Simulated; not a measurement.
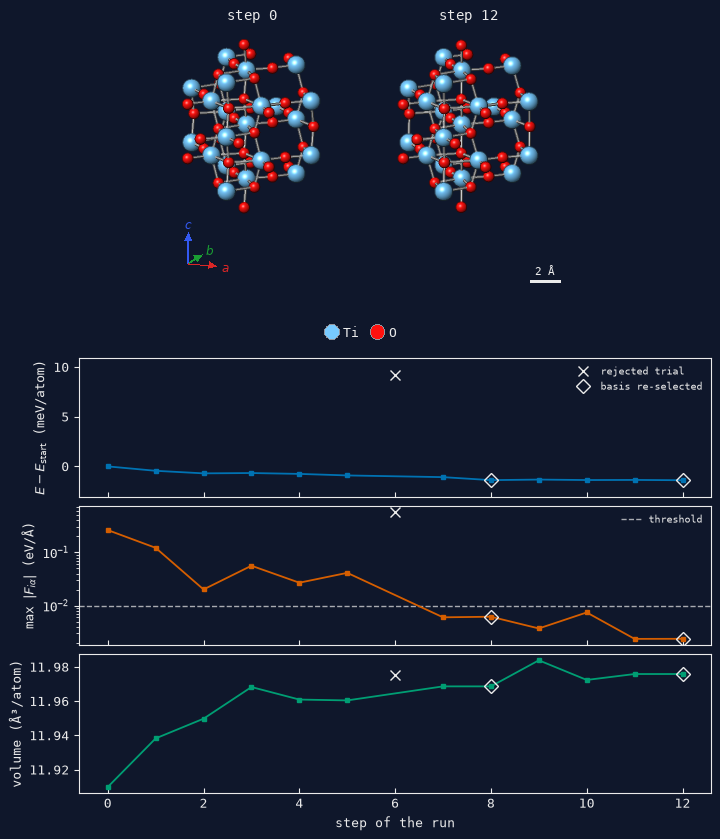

First and last geometry of a relaxation of solid TiO2 (set up in I4/m), with the history of the run. A ball-and-stick model of the atoms within 5.8 Å of the atom that moves most (axes of the conventional cell (2 times the calculation's cell)), seen slightly off an axis. Lengths and directions refer to the drawn axes.

The run lets cell and atoms move.

Computed with an electronic-structure code, Kohn-Sham DFT of a periodic cell, PBE with D4, built-in PAW.

Input
```yaml
crystal:
  lattice:
    - [-4.3507577183, 4.3507577183, 1.8875555959]
    - [4.3507577183, -4.3507577183, 1.8875555959]
    - [4.3507577183, 4.3507577183, -1.8875555959]
  atoms:
    - { symbol: Ti, position: [0.292281705, 0.997144755, 0.28942646] }
    - { symbol: Ti, position: [0.002855245, 0.292281705, 0.29513695] }
    - { symbol: Ti, position: [0.997144755, 0.707718295, 0.70486305] }
    - { symbol: Ti, position: [0.707718295, 0.002855245, 0.71057354] }
    - { symbol: O, position: [0.498863825, 0.849215285, 0.34807911] }
    - { symbol: O, position: [0.16166202, 0.1596026, 0.32126462] }
    - { symbol: O, position: [0.150784715, 0.498863825, 0.64964854] }
    - { symbol: O, position: [0.1596026, 0.83833798, 0.99794058] }
    - { symbol: O, position: [0.8403974, 0.16166202, 0.00205942] }
    - { symbol: O, position: [0.849215285, 0.501136175, 0.35035146] }
    - { symbol: O, position: [0.83833798, 0.8403974, 0.67873538] }
    - { symbol: O, position: [0.501136175, 0.150784715, 0.65192089] }
hamiltonian:
  xc: pbe
  pseudopotentials: { kind: paw }
  dispersion: d4
kpoints:
  mp_grid: { grid: [8, 8, 8] }
scf:
  occupations: { method: fermi_dirac, width: 0.05 }
output:
  forces: true
  stress: true
  eigenvalues: true
  write_density: true
  write_potential: true
  elf: true
  volumetric_format: npy
relax:
  f_tol: 0.01
  max_steps: 40
  cell: { stress_tol: 0.05 }
```

Launched with:
```bash
dft run input.yaml --threads 4 --pin off --max-ram 11264MiB --backend cpu --events-out ev --progress --plain --runs-dir out
```

What do the curves and the structures tell?

Answer. It converged. After 9 accepted moves (12 points after the start) the energy has fallen by 1.4 meV per atom. The largest force component goes from 0.26 to 0.0024 eV/Å. The pressure goes from 0.14 to 0.00 GPa. The line search rejected the trial step at point 6 of the run, counted from 0. The SCF was repeated twice at an unchanged geometry on a basis and grid sized afresh for the cell, which shifted the energy by 0.3 meV per atom at most. The largest moves relative to the cell, 0.084 Å, are those of Ti atoms. Largest moves by element: Ti 0.084 Å, O 0.048 Å. The drawn cell changes as follows: a = b 8.702 → 8.759 Å (+0.7 %), c 3.775 → 3.746 Å (−0.8 %); the volume changes by +0.6 %. Some distances before and after: O–Ti 2.256 → 2.381 Å, O–Ti 2.211 → 2.166 Å, O–Ti 1.801 → 1.766 Å, O–Ti 1.814 → 1.846 Å. Bond angles that change, for instance: O–Ti–O 100.2° → 103.6°, O–Ti–O 98.3° → 95.2°, Ti–O–Ti 99.3° → 102.4°. The space group stays I4/m (No. 87). At step 6 the optimiser overshot: the energy rose above the start, and later steps came back.

Time and hardware: the PBE+D4 cell relaxation behind this (12 atoms in its input) needed 2.2 min (wall time) on 4 threads of Intel Xeon Platinum 8488C (Sapphire Rapids), with a peak memory of 0.96 GiB. The host was shared, so the time is rough. The program was a development build.
